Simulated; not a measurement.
Geometry relaxation, with input and output: In$_{23}$SnP$_{24}$ (part 2 of 4)

Continued. System: In$_{23}$SnP$_{24}$ (defect cell, 48 atoms in the cell). Method: DFT PBE, scalar-relativistic, plane waves, PAW, spin-polarised; cutoff 420 eV, 2×2×2 k-mesh, Gaussian smearing of 0.01 eV, collinear spins. The structure derives from a Materials Project entry. It belongs to a series of runs on one base structure; here: Sn on a In site (b), charge +0, atoms relaxed at the host's cell.

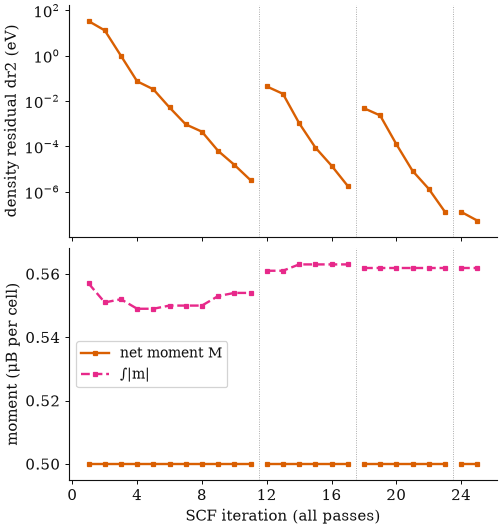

Fig. 1: Convergence of the self-consistent field: density residual dr2 and magnetic moment against the SCF iteration. The dotted lines part the SCF passes of the relaxation: geometry steps, rejected trials and re-solves on a re-selected basis. The passes take 11, 6, 6 and 2 iterations. The net moment stays at 0.5 μB per cell.

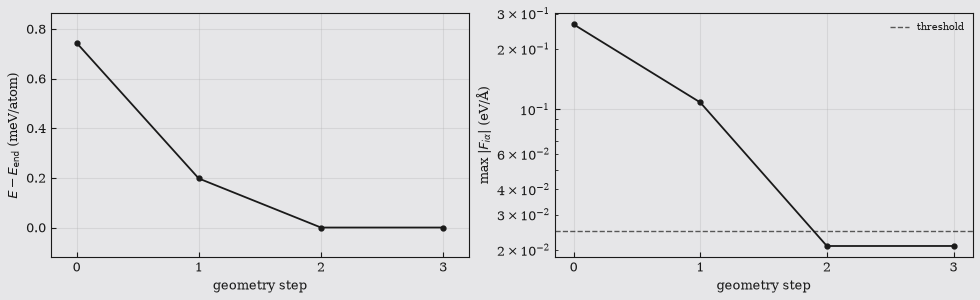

Fig. 2: Progress of the relaxation, step by step (the first geometry is step 0 here and step 1 in the log).

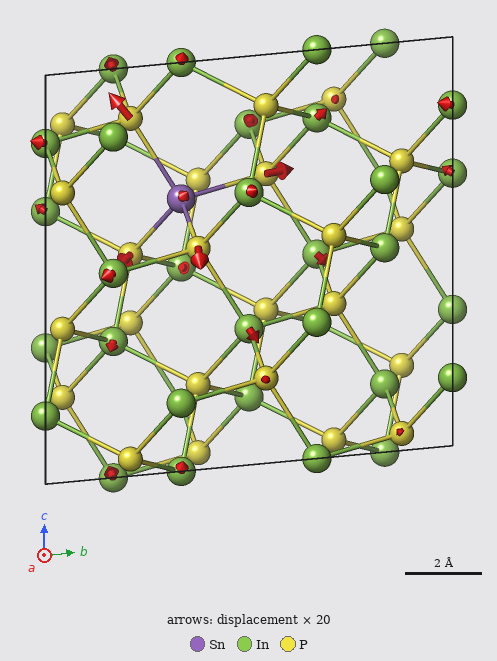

Fig. 3: The starting structure with the displacements as red arrows, magnified 20 times (ball-and-stick view of the cell of the calculation, along the a axis). The largest moves, 0.046 Å, are those of P37, P39 and P45. Largest moves by element: P 0.046 Å, In 0.024 Å, Sn 0.017 Å. The cell stays as it was. Among the contacts that change: Sn1–P25 2.587 → 2.638 Å, Sn1–P37 2.578 → 2.617 Å, In12–P36 2.587 → 2.597 Å, In10–P46 2.578 → 2.573 Å. After 3 geometry steps the energy has fallen by 0.7 meV per atom. Largest force component: 0.26 eV/Å at the start, 0.021 eV/Å at the end. (Atoms are counted from 1 in the order of the input.)

```
SCF converged after 2 iterations
Magnetization: 0.5000 μB (216.7500 up, 216.2500 down)
Absolute magnetization: 0.5498 μB (∫|ρ↑−ρ↓|, with the PAW one-centre terms)
Spin contamination: 0.0029 ħ² per cell (⟨S²⟩ above its minimum at these occupations)
Per-site moments (μB) at R_I (Å): [(0.05848225538988505, 1.0796559276189381), (0.0012077018976452908, 1.0618016926911242), (0.0013517862564327715, 1.0604373318569955), (0.0013517862564328923, 1.0604373318569957), (0.0013517862564329309, 1.0604373318569966), (0.000893365635139474, 1.0609613639281659), (0.0011781711960203033, 1.0602520755997562), (0.0008933656351391678, 1.0609613639281659), (0.0011781711960205624, 1.060252075599756), (0.0008933656351392432, 1.0609613639281654), (0.0011781711960205023, 1.0602520755997566), (0.001165271632579745, 1.0616286642312793), (0.001424627473696237, 1.0607206117229226), (0.0010892213852254486, 1.0614230225215218), (0.0014246274736963132, 1.0607206117229233), (0.0010892213852256817, 1.0614230225215213), (0.00030061138622414685, 1.0624871246706686), (0.0003006113862243978, 1.0624871246706686), (0.0003006113862241479, 1.062487124670668), (-0.0001726517624076818, 1.0624100087171258), (0.0014246274736961057, 1.0607206117229235), (0.0010892213852255394, 1.0614230225215213), (-0.00017265176240758933, 1.0624100087171258), (-0.00017265176240776204, 1.0624100087171258), (0.03834160535797169, 1.0660665954019044), (-0.00021612325225497435, 1.0624100087171258), (0.00038130045265120964, 1.0614230225215213), (0.0003813004526511897, 1.0614230225215218), (0.00038130045265098446, 1.0614230225215213), (0.000985268560871195, 1.0607206117229233), (0.0006857499701417354, 1.06147309859536), (0.0009852685608708728, 1.0607206117229235), (0.0006857499701418146, 1.0614730985953584), (0.0009852685608708438, 1.0607206117229226), (0.000685749970141794, 1.0614730985953595), (1.9058824787377067e-5, 1.0628397100917213), (0.03900347521727522, 1.065040986999197), (0.0072740333677360595, 1.0604373318569955), (0.03900347521727527, 1.0650409869991981), (0.007274033367736063, 1.0604373318569957), (0.001201529951070734, 1.0612238522825705), (0.0012015299510710446, 1.0612238522825705), (0.0012015299510710106, 1.0612238522825717), (0.004681443738086742, 1.0602520755997562), (0.039003475217274916, 1.065040986999197), (0.007274033367735902, 1.0604373318569966), (0.00468144373808662, 1.0602520755997566), (0.004681443738086648, 1.060252075599756)]
Free energy (F): -152921.160692 eV
Harris-Foulkes:  -152921.160692 eV  (|F-HF|=6.12e-8)
Internal energy: -152921.158764 eV  (E = F + TS)
E sigma→0 (E₀):  -152921.159728 eV
Entropy (-TS):   -0.001928 eV (-0.040 meV/atom)
Fermi energy:    7.811817 eV
--- Per-component energies (eV) ---
  E_band       = -1524.685366
  E_kinetic    = 7438.909506
  E_local      = -34110.497293  (includes V_loc(G=0)·N_el)
  E_nonlocal   = 9232.669678
  E_hartree    = 13637.716711
  E_xc         = -6792.088075
  E_vxc        = -3815.309491  (∫ρ·V_xc dr)
  E_paw        = -113384.656807  (= ΣΔE_a)
  E_vpaw       = -7545.890312  (= ΣTr[D̂ρ^β])
  E_aug_tail   = 0.000658  (compensation charges beyond the density's cutoff)
  E_ewald      = -28943.213141
  E_smearing   = -0.001928  (= −TS)
  E_closure    = 0.000000  (closes the sum)
  Σ components = -152921.160692   (vs F -152921.160692, Δ=0.00e0)
--- Forces (eV/Å), atoms counted from 1 ---
  atom   1  Sn     0.00000000     0.00000000    -0.00277631
  atom   2  In     0.00000000     0.00000000    -0.01682943
  atom   3  In    -0.00851393     0.00476187    -0.00033864
  atom   4  In     0.00838087     0.00499234    -0.00033864
  atom   5  In     0.00013306    -0.00975422    -0.00033864
  atom   6  In     0.00193216    -0.00491174     0.00166794
  atom   7  In     0.00833885     0.00829881    -0.00135295
  atom   8  In     0.00328761     0.00412917     0.00166794
  atom   9  In    -0.01135640     0.00307225    -0.00135295
  atom  10  In    -0.00521977     0.00078257     0.00166794
  atom  11  In     0.00301756    -0.01137106    -0.00135295
  atom  12  In     0.00000000    -0.00000000    -0.00399685
  atom  13  In    -0.00244783     0.00028594     0.00821006
  atom  14  In     0.00702015    -0.00320680    -0.00937248
  atom  15  In     0.00097628    -0.00226285     0.00821006
  atom  16  In    -0.00628725    -0.00447622    -0.00937248
  atom  17  In     0.00108879    -0.00191138     0.00357521
  atom  18  In    -0.00219970     0.00001277     0.00357521
  atom  19  In     0.00111091     0.00189861     0.00357521
  atom  20  In    -0.00212855    -0.00178638    -0.00011796
  atom  21  In     0.00147155     0.00197691     0.00821006
  atom  22  In    -0.00073290     0.00768303    -0.00937248
  atom  23  In    -0.00048277     0.00273657    -0.00011796
  atom  24  In     0.00261132    -0.00095019    -0.00011796
  atom  25  P     -0.00000000    -0.00000000     0.02094968
  atom  26  P     -0.00000000     0.00000000     0.00773996
  atom  27  P     -0.00165145    -0.00009819    -0.00131125
  atom  28  P      0.00074069     0.00147929    -0.00131125
  atom  29  P      0.00091076    -0.00138110    -0.00131125
  atom  30  P      0.00046388     0.00134267    -0.00390105
  atom  31  P      0.00057760    -0.00125108    -0.00452460
  atom  32  P     -0.00139473    -0.00026961    -0.00390105
  atom  33  P      0.00079467     0.00112576    -0.00452460
  atom  34  P      0.00093085    -0.00107307    -0.00390105
  atom  35  P     -0.00137227     0.00012533    -0.00452460
  atom  36  P     -0.00000000     0.00000000     0.00803638
  atom  37  P     -0.01802708     0.01035801    -0.00216664
  atom  38  P      0.00142716    -0.00184340     0.00747589
  atom  39  P      0.00004324    -0.02079091    -0.00216664
  atom  40  P     -0.00231002    -0.00031425     0.00747589
  atom  41  P     -0.00024711    -0.00305762    -0.00486122
  atom  42  P     -0.00252442     0.00174281    -0.00486122
  atom  43  P      0.00277153     0.00131480    -0.00486122
  atom  44  P     -0.00565454    -0.00409579     0.00264034
  atom  45  P      0.01798384     0.01043290    -0.00216664
  atom  46  P      0.00088286     0.00215766     0.00747589
  atom  47  P     -0.00071978     0.00694487     0.00264034
  atom  48  P      0.00637433    -0.00284909     0.00264034
  max |Σ_I F_I| component: 8.61e-6 eV/Å
--- Band table (eV) ---
  k-point 0 ↑: bands = ["-14.6986", "-14.6986", "-14.6945", "-14.6621", "-14.6621", "-7.8223", "-7.8220", "-7.8208", "-7.8104", "-7.8089", ... 55 levels left out ..., "-7.6085", "-7.6083", "-7.6083", "-7.6015", "-7.6000", "-7.5985", "-7.5951", "-7.5931", "-7.5927", "-7.5813", "-7.5813", "-7.5809", "-7.5766", "-7.5757", "-7.5737", "-7.5723", "-7.5712", "-7.5703", "-7.5681", "-7.5680", "-7.5668", "-7.5643", "-7.5637", "-7.5635", "-7.5615", "-7.5615", "-7.5603", "-7.5576", "-7.5573",
      "-7.5571", "-7.5562", "-7.5557", "-7.5554", "-7.5509", "-7.5495", "-7.5494", "-7.5487", "-7.5475", "-7.5450", "-7.5426", "-7.5403", "-7.5377", "-7.5366", "-7.5365", "-7.5345", "-7.5328", "-7.5298", "-7.5284", "-7.5269", "-7.5263", "-7.5220", "-7.5041", "-7.5038", "-7.4988", "-7.4985", "-4.6847", "-4.1544", "-4.0730", "-4.0490", "-3.7595", "-3.7112", "-3.6832", "-3.5877", "-3.4362", "-3.3909", "-3.3638", "-3.2079", "-3.2075", "-3.1990",
      "-2.8543", "-2.8493", "-2.8232", "-2.7959", "-2.7804", "-2.7543", "-2.7477", "-2.7156", "-2.7115", "-2.7094", "0.0151", "0.7839", "0.7844", "0.8887", "0.9696", "1.0527", "1.1331", "1.1377", "1.2202", "1.2943", "1.3533", "1.3679", "1.3681", "1.5382", "1.7872", "1.8410", "1.8522", "2.2640", "2.3256", "2.3416", "2.7608", "3.0889", "3.1349", "3.1645", "3.1761", "3.2993", "3.3233", "3.3446", "3.5421", "3.6330",
      "3.6884", "3.6889", "4.0574", "4.0631", "4.1559", "4.1603", "4.2440", "4.2457", "4.2690", "4.3069", "4.3102", "4.3533", "4.3827", "4.3977", "4.5379", "4.5822", "4.5870", "4.7631", "4.8594", "4.8626", "4.9079", "4.9234", "4.9514", "4.9522", "4.9935", "4.9950", "5.0304", "5.0400", "5.0492", "5.2102", "5.2338", "5.2615", "5.4116", "5.4418", "5.4546", "5.5358", "5.5597", "5.5764", "5.5911", "5.5928",
      "6.2501", "6.2503", "7.5345", "7.8833", "8.0882", "8.1368", "8.1369", "8.3156", "8.3945", "8.3951", "8.7075", "8.9752", "9.0149", "9.0343", "9.0362", "9.0486", "9.0658", "9.0759", "9.1741", "9.3510", "9.5003", "9.5154", "9.5534", "9.5583", "9.5583", "10.0595", "10.0989", "10.1159", "10.2648", "10.3016", "10.3047", "10.3100", "10.3288", "10.4031", "10.4122", "10.4370", "10.4414", "10.4577", "10.4620", "10.4867",
      "10.5060", "10.5141", "10.5318", "10.5415", "10.5497", "10.5528", "10.5615", "10.5627", "10.6053", "11.2409", "11.2522"]
  k-point 1 ↑: bands = ["-14.6986", "-14.6986", "-14.6945", "-14.6621", "-14.6621", "-7.8206", "-7.8197", "-7.8158", "-7.8105", "-7.8094", ... 55 levels left out ..., "-7.6103", "-7.6073", "-7.6050", "-7.6018", "-7.6001", "-7.5988", "-7.5950", "-7.5932", "-7.5908", "-7.5842", "-7.5821", "-7.5811", "-7.5768", "-7.5738", "-7.5724", "-7.5718", "-7.5714", "-7.5688", "-7.5678", "-7.5669", "-7.5660", "-7.5658", "-7.5645", "-7.5639", "-7.5631", "-7.5615", "-7.5595", "-7.5591", "-7.5581",
      "-7.5567", "-7.5559", "-7.5554", "-7.5535", "-7.5521", "-7.5502", "-7.5485", "-7.5467", "-7.5449", "-7.5439", "-7.5421", "-7.5400", "-7.5394", "-7.5371", "-7.5358", "-7.5350", "-7.5326", "-7.5315", "-7.5290", "-7.5285", "-7.5256", "-7.5228", "-7.5030", "-7.5028", "-7.4997", "-7.4995", "-4.6374", "-4.2405", "-4.1376", "-4.1012", "-3.8416", "-3.6544", "-3.6214", "-3.3816", "-3.3249", "-3.2771", "-3.2517", "-3.2069", "-3.1697", "-3.1372",
      "-3.1206", "-3.0598", "-3.0462", "-2.9464", "-2.8239", "-2.7128", "-2.7006", "-2.6383", "-2.6280", "-2.6209", "0.0416", "0.9106", "0.9516", "0.9563", "0.9953", "1.0023", "1.0491", "1.0728", "1.1926", "1.2249", "1.4063", "1.4953", "1.5240", "1.5463", "1.5922", "1.6532", "1.6784", "2.1723", "2.2173", "2.3900", "3.0544", "3.0800", "3.1132", "3.1339", "3.1527", "3.3110", "3.3552", "3.3791", "3.6408", "3.6779",
      "3.7074", "3.7834", "3.8933", "3.9224", "4.0641", "4.1140", "4.1457", "4.1789", "4.2186", "4.3415", "4.3472", "4.3777", "4.5100", "4.5602", "4.5900", "4.6636", "4.7197", "4.7407", "4.7547", "4.7618", "4.8255", "4.8850", "4.9033", "4.9614", "5.0409", "5.0619", "5.0805", "5.0941", "5.1063", "5.1124", "5.1604", "5.2747", "5.3341", "5.3487", "5.4572", "5.5113", "5.5391", "5.6773", "5.7138", "5.7164",
      "6.0873", "6.1474", "7.8088", "8.2410", "8.3014", "8.3512", "8.3657", "8.4565", "8.5542", "8.6524", "8.6956", "8.7751", "8.8318", "8.8736", "8.9235", "8.9857", "9.0173", "9.0272", "9.0447", "9.0559", "9.0972", "9.1236", "9.3973", "9.5073", "9.7591", "9.7743", "9.8467", "9.8650", "9.9602", "10.0093", "10.0821", "10.1231", "10.1905", "10.2365", "10.2645", "10.2835", "10.3124", "10.3268", "10.3392", "10.3597",
      "10.5450", "10.5702", "10.6892", "10.8675", "10.8982", "10.9591", "10.9947", "11.0208", "11.1465", "11.1677", "11.2309"]
```

A run of the PBE relaxation behind this (48 atoms in its input) took 6.6 min on 4 threads of Arm Neoverse V1, with a peak memory of 4.5 GiB. Launch command: `dft run input.yaml --threads 4 --pin off --max-ram 6144MiB --backend cpu --events-out ev --progress --plain --runs-dir out`. The machine was shared with other jobs. The program was a development build.
